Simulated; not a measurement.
```
CELL_PARAMETERS angstrom
4.43031 0.00000 0.00000
0.00000 4.43031 0.00000
0.00000 0.00000 4.43031
ATOMIC_POSITIONS crystal
Co 0.85497 0.64503 0.35497
Co 0.64503 0.35497 0.85497
Co 0.35497 0.85497 0.64503
Co 0.14503 0.14503 0.14503
Si 0.15682 0.34318 0.65682
Si 0.34318 0.65682 0.15682
Si 0.65682 0.15682 0.34318
Si 0.84318 0.84318 0.84318
```

Space group P2₁3; a structure from a database of computed crystals, not necessarily the ambient phase; computed without spin polarisation.

The calculation used DFT PBE, scalar-relativistic, plane waves, PAW.

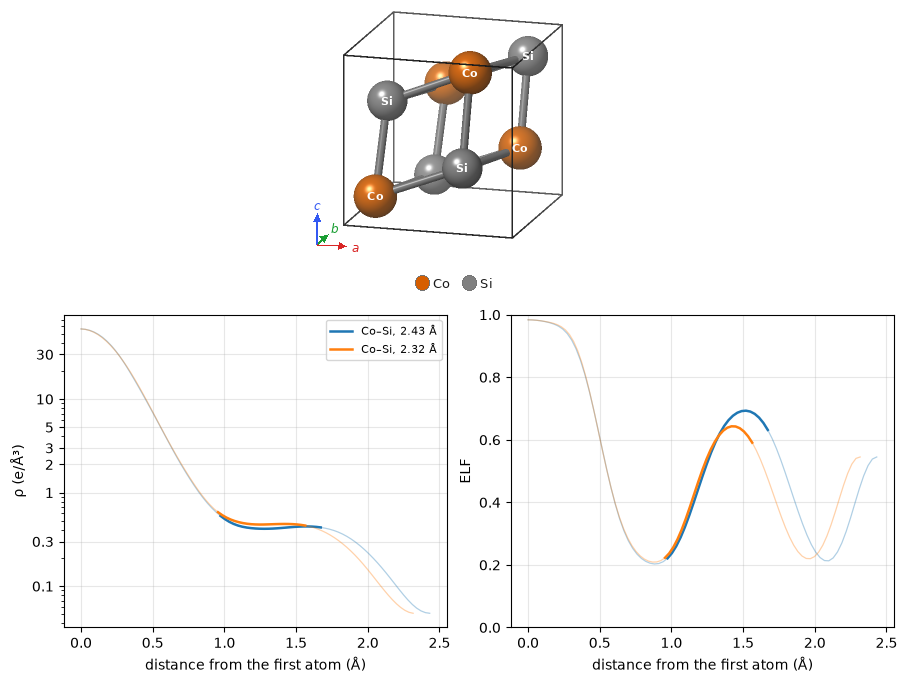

CoSi. Valence charge density (pseudo) and electron localisation function along straight lines between neighbouring atoms. Thin, pale parts lie inside the atomic spheres. The structure is drawn too.

The density is the valence pseudo-density of a PAW calculation; it isn't the true density close to the nuclei.

> What can be read from the curves?

Co–Si (2.43 Å): ρ at the midpoint is about 0.41 e/Å³; the ELF peaks at about 0.70 in the valence shell of Si, 0.9 Å from its nucleus, and is about 0.50 at the midpoint.
Co–Si (2.32 Å): ρ is about 0.46 e/Å³ halfway; the ELF peaks at about 0.65 in the valence shell of Si, 0.9 Å from its nucleus, and is about 0.45 at the midpoint.

Timing: the PBE cell relaxation behind this (8 atoms in its input) took 34 s of wall time on 4 threads of Arm Neoverse V2, with a peak memory of 0.49 GiB. The command was `dft run input.yaml --threads 4 --pin off --max-ram 8192MiB --backend cpu --events-out ev --progress --plain --runs-dir out`. The host was shared, so the time is rough. The program was a development build.
